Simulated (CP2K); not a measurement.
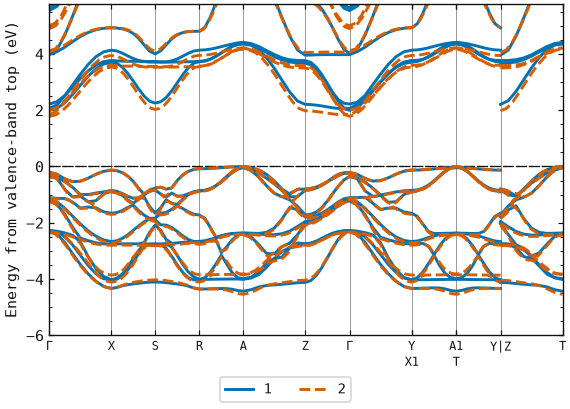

Band structures of BaTiO3, space group Amm2, 5 atoms in the primitive cell (a = 3.99 Å, b = 4.02 Å, c = 4.02 Å, α = 89.83°, β = 90.00°, γ = 90.00°), by two methods on the same cell. Each is counted from its own valence-band top.

> Which curve is which? The methods: TB-mBJ, LDA.

1 is TB-mBJ; 2 is LDA. TB-mBJ gives a gap of 1.99 eV along the path and LDA gives a gap of 1.78 eV along the path.

Settings. TB-mBJ: POTENTIAL_UZH Ba GTH-PBE-q10, Ti GTH-PBE-q12, O GTH-PBE-q6; DZVP-MOLOPT-PBE-GTH basis, no spin polarisation, no spin-orbit coupling, 7×7×7 k mesh, Fermi-Dirac smearing of 0.05 eV (CP2K 2026.2). LDA: GTH_POTENTIALS Ba GTH-PADE-q10, Ti GTH-PADE-q12, O GTH-PADE-q6; TZVP-MOLOPT-PBE-GTH basis, no spin polarisation, no spin-orbit coupling, 7×7×7 k mesh, Fermi-Dirac smearing of 0.05 eV (CP2K).

In reduced coordinates of the cell that was run, X is (0, 0.499, −0.499), S is (0, 0, −0.5), R is (−0.5, 0, −0.5), A is (−0.5, 0.499, −0.499), Z is (−0.5, 0, 0), Y is (0, −0.5, −0.5), X1 is (0, −0.499, −0.501), A1 is (−0.5, −0.499, −0.501) and T is (−0.5, −0.5, −0.5). Bands are joined in order of energy. The basis of atomic orbitals isn't converged, which shifts gaps and empty levels. LDA, GGA and most meta-GGA functionals understate gaps. TB-mBJ: this is a model potential without an energy functional, so only levels have meaning. TB-mBJ: the potentials were made for another functional. TB-mBJ: with pseudopotentials the parameter c of TB-mBJ lacks the core density, which can leave the gap too small.

Wall-clock times with 5 atoms in the input: LDA band structure, 67 s; TB-mBJ band structure, 6.1 min. They ran on 4 MPI ranks of Arm Neoverse V1. Launch command: `OMP_NUM_THREADS=1 mpirun -n 4 cp2k.psmp -i batio3_bands.inp -o batio3_bands.out`. Each time covers all that its run computed. The hosts were shared with other jobs, which can slow a run.
